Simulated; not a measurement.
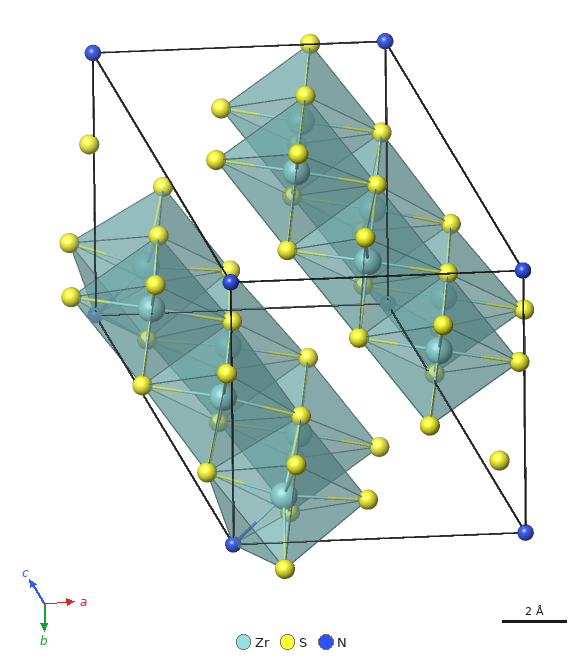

An orthographic polyhedral view of the structure, from a general direction. Lines trace the edges of the simulation cell. A few atoms beyond the faces are included.

Lattice: a = 9.30 Å, b = 9.30 Å, c = 9.75 Å, α = 116.71°, β = 116.71°, γ = 93.27°.

The composition is Zr₈S₁₆N.

> Describe the environment of the S atoms.

Each S has three Zr in a trigonal pyramidal arrangement at about 2.5 to 2.7 Å.

> Describe the environment of the N atoms.

One Zr at about 2.4 Å.

> In how many dimensions do the bonds extend?

The bonds build Zr8S16N layers parallel to (1-10).

The model was built from a structure listed in the Materials Project, repeated into a supercell with a point defect put in. The cell was then strained or its atoms displaced on purpose. The atoms were relaxed in a fixed cell with the program, DFT PBE, scalar-relativistic, plane waves, PAW.

Timing: a run of the PBE relaxation behind this (25 atoms in its input) took 8.9 min of wall time on 4 threads of Arm Neoverse V1, with a peak memory of 1.9 GiB. The host was shared, so the time is rough. The program was a development build.
